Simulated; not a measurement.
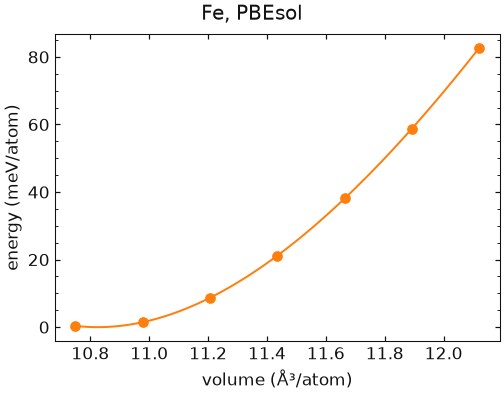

The picture above shows the energy against volume for Fe, space group Fmmm (No. 69).

Structure:
```xyz
1
Lattice="0.0000 1.9417 1.9651 1.4984 0.0000 1.9651 1.4984 1.9417 0.0000" Properties=species:S:1:pos:R:3 pbc="T T T"
Fe    0.0000    0.0000    0.0000
```

Computed with an electronic-structure code: plane-wave DFT, collinear spins; energies at scaled volumes of the given cell, shape and fractions fixed, counted from the fit's minimum, third-order Birch-Murnaghan fit. Level: PBEsol, collinear spin.

k mesh 13×13×13; occupations Fermi–Dirac; smearing width 0.05 eV; potentials built-in PAW; wave cutoff 420 eV; density cutoff 1680 eV.

From this curve and the settings, what does the calculation give for the pressure at the same points?

The pressure falls from 1.61 GPa at volume 10.75 Å³/atom to −17.85 GPa at 12.12 Å³/atom, and changes sign near 10.83 Å³/atom.

```tsv
volume (Å³/atom)	pressure (GPa)
10.75	1.61
10.98	-3.00
11.21	-7.01
11.44	-10.40
11.66	-13.23
11.89	-15.65
12.12	-17.85
```

Keep in mind: the atomic fractions, and in a volume scan the shape, are frozen while scaling, which makes layered, chain and framework solids too stiff.

Run time: a run of the PBEsol equation of state behind this took 2.3 min of wall time on one thread of Intel Xeon at 2.3 GHz. The host was shared, and the program was a development build.
